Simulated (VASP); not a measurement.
Run report: SnTe, core levels calculation (part 1 of 3)

The run: core levels calculation of SnTe (Fm-3m, 16 atoms in the cell). Method and program: Kohn-Sham DFT of a periodic cell, PBEsol, VASP PAW PBE potentials, recommended, no spin polarisation (VASP 6.6.1).

The structure derives from an entry of the Crystallography Open Database.

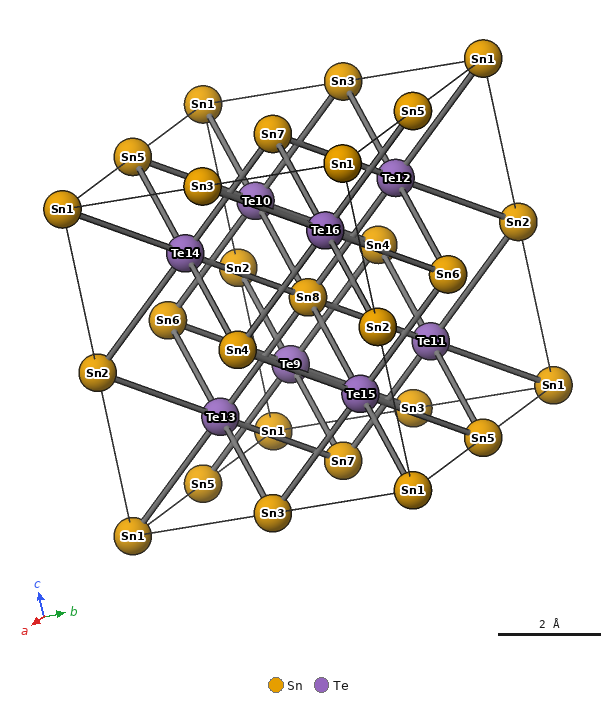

The structure (ball-and-stick view of the cell of the calculation, seen slightly off an axis; atoms are numbered from 1 in the order of the input).

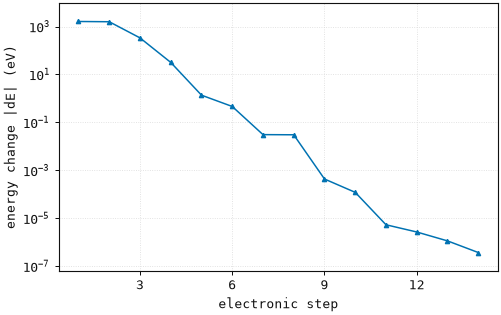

Convergence of the self-consistent field: energy change |dE| against the electronic step. It takes 14 electronic steps.

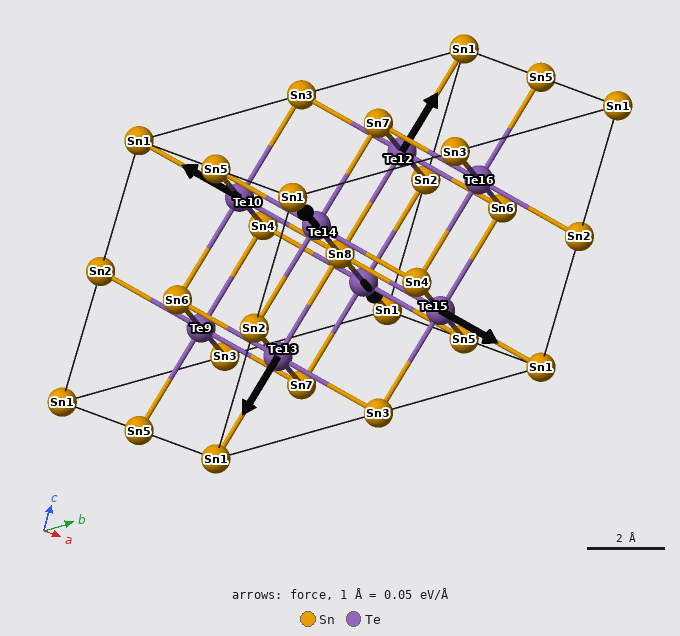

Forces on the atoms as black arrows (ball-and-stick view of the cell of the calculation, seen slightly off an axis; atoms are numbered from 1 in the order of the input). The largest act on Te10, Te11, Te12, Te13, Te14, Te15 (0.09 eV/Å). The geometry is not a stationary point of this energy.

The input and output of the run follow.

### INCAR
```
SYSTEM = SnTe
PREC     = Accurate       ! precision mode
ENCUT    = 520            ! plane-wave cutoff, eV
EDIFF    = 1E-6           ! SCF threshold, eV
ISMEAR   = 1              ! smearing method
SIGMA    = 0.1            ! smearing width, eV
LREAL    = .FALSE.        ! projectors in reciprocal space
LASPH    = .TRUE.         ! aspherical terms in the spheres
NELM     = 80             ! most SCF steps
ALGO     = Normal         ! electronic algorithm
ISIF     = 2              ! what is computed and relaxed
LWAVE    = .FALSE.        ! write WAVECAR
LCHARG   = .FALSE.        ! write CHGCAR
GGA      = PS             ! functional
ICORELEVEL= 2            
CLNT     = 1            
CLN      = 3            
CLL      = 2            
CLZ      = 1            
NELECT   = 161.0        
KPAR     = 8
```

### KPOINTS
```
regular mesh
0
G
  4 4 4
  0 0 0
```

### POSCAR
```
SnTe
1.0
    0.0000000000      6.3017000000      6.3017000000
    6.3017000000      0.0000000000      6.3017000000
    6.3017000000      6.3017000000      0.0000000000
Sn Sn Te
1 7 8
Direct
    0.0000000000      0.0000000000      0.0000000000
    0.0000000000      0.0000000000      0.5000000000
    0.0000000000      0.5000000000      0.0000000000
    0.0000000000      0.5000000000      0.5000000000
    0.5000000000      0.0000000000      0.0000000000
    0.5000000000      0.0000000000      0.5000000000
    0.5000000000      0.5000000000      0.0000000000
    0.5000000000      0.5000000000      0.5000000000
    0.2500000000      0.2500000000      0.2500000000
    0.2500000000      0.2500000000      0.7500000000
    0.2500000000      0.7500000000      0.2500000000
    0.2500000000      0.7500000000      0.7500000000
    0.7500000000      0.2500000000      0.2500000000
    0.7500000000      0.2500000000      0.7500000000
    0.7500000000      0.7500000000      0.2500000000
    0.7500000000      0.7500000000      0.7500000000
```

Run as:
```bash
cat potpaw_PBE.64/Sn_d/POTCAR potpaw_PBE.64/Sn_d/POTCAR potpaw_PBE.64/Te/POTCAR > POTCAR
mpirun -np 8 vasp_std > vasp.out
```

### OSZICAR
```
N       E                     dE             d eps       ncg     rms          rms(c)
DAV:   1     0.162354328519E+04    0.16235E+04   -0.68974E+04  1616   0.202E+03
DAV:   2     0.396415485241E+02   -0.15839E+04   -0.15454E+04  1536   0.608E+02
DAV:   3    -0.296703365764E+03   -0.33634E+03   -0.32007E+03  1712   0.219E+02
DAV:   4    -0.328613707071E+03   -0.31910E+02   -0.30764E+02  1808   0.635E+01
DAV:   5    -0.329985085140E+03   -0.13714E+01   -0.13611E+01  2040   0.135E+01    0.139E+01
DAV:   6    -0.329521648108E+03    0.46344E+00   -0.12651E+00  1968   0.501E+00    0.964E+00
DAV:   7    -0.329490603405E+03    0.31045E-01   -0.85297E-01  1824   0.333E+00    0.853E-01
DAV:   8    -0.329460035775E+03    0.30568E-01   -0.15132E-01  1752   0.173E+00    0.889E-01
DAV:   9    -0.329460473256E+03   -0.43748E-03   -0.13327E-02  2120   0.340E-01    0.154E-01
DAV:  10    -0.329460351831E+03    0.12143E-03   -0.17153E-03  2072   0.164E-01    0.923E-02
DAV:  11    -0.329460357235E+03   -0.54043E-05   -0.10848E-04  1832   0.352E-02    0.581E-02
DAV:  12    -0.329460359936E+03   -0.27010E-05   -0.26887E-05  1768   0.141E-02    0.157E-02
DAV:  13    -0.329460358787E+03    0.11491E-05   -0.20009E-06  1320   0.435E-03    0.915E-03
DAV:  14    -0.329460359164E+03   -0.37628E-06   -0.56763E-07   952   0.286E-03
   1 F= -.32946036E+03 E0= -.32946463E+03  d E =0.128057E-01
```

### Parts of OUTCAR
```
SYSTEM = SnTe
   PREC = Accurate
   ENCUT = 520
   EDIFF = 1E-6
   ISMEAR = 1
   LREAL = .FALSE.
   LASPH = .TRUE.
   NELM = 80
   ISIF = 2
   GGA = PS
   NELECT = 161.0

 ion  position               nearest neighbor table
   1  0.000  0.000  0.000-  10 3.15  11 3.15  12 3.15  13 3.15  14 3.15  15 3.15
   2  0.000  0.000  0.500-   9 3.15  11 3.15  12 3.15  13 3.15  14 3.15  16 3.15
   3  0.000  0.500  0.000-   9 3.15  10 3.15  12 3.15  13 3.15  15 3.15  16 3.15
   4  0.000  0.500  0.500-   9 3.15  10 3.15  11 3.15  14 3.15  15 3.15  16 3.15
   5  0.500  0.000  0.000-   9 3.15  10 3.15  11 3.15  14 3.15  15 3.15  16 3.15
   6  0.500  0.000  0.500-   9 3.15  10 3.15  12 3.15  13 3.15  15 3.15  16 3.15
   7  0.500  0.500  0.000-   9 3.15  11 3.15  12 3.15  13 3.15  14 3.15  16 3.15
   8  0.500  0.500  0.500-  10 3.15  11 3.15  12 3.15  13 3.15  14 3.15  15 3.15
   9  0.250  0.250  0.250-   2 3.15   3 3.15   4 3.15   5 3.15   6 3.15   7 3.15
  10  0.250  0.250  0.750-   1 3.15   3 3.15   4 3.15   5 3.15   6 3.15   8 3.15
  11  0.250  0.750  0.250-   1 3.15   2 3.15   4 3.15   5 3.15   7 3.15   8 3.15
  12  0.250  0.750  0.750-   1 3.15   2 3.15   3 3.15   6 3.15   7 3.15   8 3.15
  13  0.750  0.250  0.250-   1 3.15   2 3.15   3 3.15   6 3.15   7 3.15   8 3.15
  14  0.750  0.250  0.750-   1 3.15   2 3.15   4 3.15   5 3.15   7 3.15   8 3.15
  15  0.750  0.750  0.250-   1 3.15   3 3.15   4 3.15   5 3.15   6 3.15   8 3.15
  16  0.750  0.750  0.750-   2 3.15   3 3.15   4 3.15   5 3.15   6 3.15   7 3.15

  LATTYP: Found a face centered cubic cell.
 ALAT       =    12.6034000000

  Lattice vectors:

 A1 = (   0.0000000000,   6.3017000000,   6.3017000000)
 A2 = (   6.3017000000,   0.0000000000,   6.3017000000)
 A3 = (   6.3017000000,   6.3017000000,   0.0000000000)

Analysis of symmetry for initial positions (statically):
=====================================================================
 Subroutine PRICEL returns:
 Original cell was already a primitive cell.

 Routine SETGRP: Setting up the symmetry group for a
 face centered cubic supercell.

 Subroutine GETGRP returns: Found 48 space group operations
 (whereof 48 operations were pure point group operations)
 out of a pool of 48 trial point group operations.

The static configuration has the point symmetry O_h .

Analysis of symmetry for dynamics (positions and initial velocities):
=====================================================================
 Subroutine PRICEL returns:
 Original cell was already a primitive cell.

 Routine SETGRP: Setting up the symmetry group for a
 face centered cubic supercell.

 Subroutine GETGRP returns: Found 48 space group operations
 (whereof 48 operations were pure point group operations)
 out of a pool of 48 trial point group operations.

The dynamic configuration has the point symmetry O_h .

 Subroutine INISYM returns: Found 48 space group operations
 (whereof 48 operations are pure point group operations),
 and found     1 'primitive' translations

----------------------------------------------------------------------------------------

                                     Primitive cell

  volume of cell :     500.4989

  direct lattice vectors                    reciprocal lattice vectors
     0.000000000  6.301700000  6.301700000    -0.079343669  0.079343669  0.079343669
     6.301700000  0.000000000  6.301700000     0.079343669 -0.079343669  0.079343669
     6.301700000  6.301700000  0.000000000     0.079343669  0.079343669 -0.079343669

  length of vectors
     8.911949606  8.911949606  8.911949606     0.137427266  0.137427266  0.137427266

  position of ions in fractional coordinates (direct lattice)
     0.000000000  0.000000000  0.000000000
     0.000000000  0.000000000  0.500000000
     0.000000000  0.500000000  0.000000000
     0.000000000  0.500000000  0.500000000
     0.500000000  0.000000000  0.000000000
     0.500000000  0.000000000  0.500000000
     0.500000000  0.500000000  0.000000000
     0.500000000  0.500000000  0.500000000
     0.250000000  0.250000000  0.250000000
     0.250000000  0.250000000  0.750000000
     0.250000000  0.750000000  0.250000000
     0.250000000  0.750000000  0.750000000
     0.750000000  0.250000000  0.250000000
     0.750000000  0.250000000  0.750000000
     0.750000000  0.750000000  0.250000000
     0.750000000  0.750000000  0.750000000

  ion indices of the primitive-cell ions
   primitive index   ion index
                 1           1
                 2           2
                 3           3
                 4           4
                 5           5
                 6           6
                 7           7
                 8           8
                 9           9
                10          10
                11          11
                12          12
                13          13
                14          14
                15          15
                16          16

----------------------------------------------------------------------------------------

 KPOINTS: regular mesh

Automatic generation of k-mesh.
 Grid dimensions read from file:
 generate k-points for:    4    4    4

 Generating k-lattice:

  Cartesian coordinates                     Fractional coordinates (reciprocal lattice)
    -0.019835917  0.019835917  0.019835917     0.250000000  0.000000000  0.000000000
     0.019835917 -0.019835917  0.019835917     0.000000000  0.250000000  0.000000000
     0.019835917  0.019835917 -0.019835917     0.000000000  0.000000000  0.250000000

  Length of vectors
     0.034356817  0.034356817  0.034356817

  Shift w.r.t. Gamma in fractional coordinates (k-lattice)
     0.000000000  0.000000000  0.000000000

 Subroutine IBZKPT returns following result:
 ===========================================

 Found      8 irreducible k-points:

 Following reciprocal coordinates:
            Coordinates               Weight
  0.000000  0.000000  0.000000      1.000000
  0.250000  0.000000  0.000000      8.000000
  0.500000  0.000000  0.000000      4.000000
  0.250000  0.250000  0.000000      6.000000
  0.500000  0.250000  0.000000     24.000000
 -0.250000  0.250000  0.000000     12.000000
  0.500000  0.500000  0.000000      3.000000
 -0.250000  0.500000  0.250000      6.000000
   k-points           NKPTS =      8   k-points in BZ     NKDIM =      8   number of bands    NBANDS=     96
   number of dos      NEDOS =    301   number of ions     NIONS =     16
   total plane-waves  NPLWV = 343000
   dimension x,y,z NGX =    70 NGY =   70 NGZ =   70
   dimension x,y,z NGXF=   140 NGYF=  140 NGZF=  140
   ions per type =               1   7   8
   NGX,Y,Z   is equivalent  to a cutoff of  13.06, 13.06, 13.06 a.u.
   NGXF,Y,Z  is equivalent  to a cutoff of  26.12, 26.12, 26.12 a.u.
 SYSTEM =  SnTe
   PREC   = accura    normal or accurate (medium, high low for compatibility)
   ISTART =      0    job   : 0-new  1-cont  2-samecut
   ICHARG =      2    charge: 1-file 2-atom 10-const
   ISPIN  =      1    spin polarized calculation?
   LNONCOLLINEAR =      F non collinear calculations
   LSORBIT =      F    spin-orbit coupling
   LASPH  =      T    aspherical Exc in radial PAW
   ENCUT  =  520.0 eV  38.22 Ry    6.18 a.u.  16.57 16.57 16.57*2*pi/ulx,y,z
   NELM   =     80;   NELMIN=  2; NELMDL= -5     # of ELM steps
   EDIFF  = 0.1E-05   stopping-criterion for ELM
   LREAL  =      F    real-space projection
   EDIFFG = 0.1E-04   stopping-criterion for IOM
   NSW    =      0    number of steps for IOM
   IBRION =     -1    ionic relax: 0-MD 1-quasi-New 2-CG
   NFREE  =      0    steps in history (QN), initial steepest desc. (CG)
   ISIF   =      2    stress and relaxation
   ISYM   =      2    0-nonsym 1-usesym 2-fastsym
   POTIM  = 0.5000    time-step for ionic-motion
   TEBEG  =    0.0;   TEEND  =   0.0 temperature during run
   PSTRESS=    0.0 pullay stress
   NELECT =     161.0000    total number of electrons
   NUPDOWN=      -1.0000    fix difference up-down
   EMIN   =  10.00;   EMAX   =-10.00  energy-range for DOS
   EFERMI =   0.00;   METHOD = LEGACY
   ISMEAR =     1;   SIGMA  =   0.10  broadening in eV -4-tet -1-fermi 0-gaus
   EFERMI_NEDOS =   21; number of points for ismear=-14 and -15
   IALGO  =     38    algorithm
   IMIX   =      4    mixing-type and parameters
     AMIX     =   0.40;   BMIX     =  1.00
     AMIX_MAG =   1.60;   BMIX_MAG =  1.00
  volume/ion in A,a.u.               =      31.28       211.10
  Fermi-wavevector in a.u.,A,eV,Ry     =   1.121715  2.119733 17.119446  1.258244
  Thomas-Fermi vector in A             =   2.258370
   LORBIT       =      0    0 simple, 1 ext, 2 COOP (PROOUT), +10 PAW based schemes
   GGA     = PS    functional components
   LHFCALC =     F    Hartree Fock is set to
   AEXX    =    0.0000 exact exchange contribution
   IVDW    =     0    specifies the selected vdW correction
   LEPSILON=     F    determine dielectric tensor
   LRPA    =     F    only Hartree local field effects (RPA)
 non-spin polarized calculation
 Methfessel and Paxton  Order N= 1 SIGMA  =   0.10
  energy-cutoff  :      520.00
  volume of cell :      500.50
 maximum number of plane-waves:     13544
 NGX is ok and might be reduce to    70
   NGX = 33   NGY = 33   NGZ = 33

 number of electron     161.0000019 magnetization

 Free energy of the ion-electron system (eV)
  ---------------------------------------------------
  ext. energy  EPLUGINS =         0.00000000
  ---------------------------------------------------
  free energy    TOTEN  =      -329.46035916 eV

  energy without entropy =     -329.47316489  energy(sigma->0) =     -329.46462774
```

Timing: the VASP run behind this (16 atoms in its input) needed 96 s of wall time on 8 MPI ranks of Intel Xeon 6975P-C (Granite Rapids). The host was shared with other jobs.
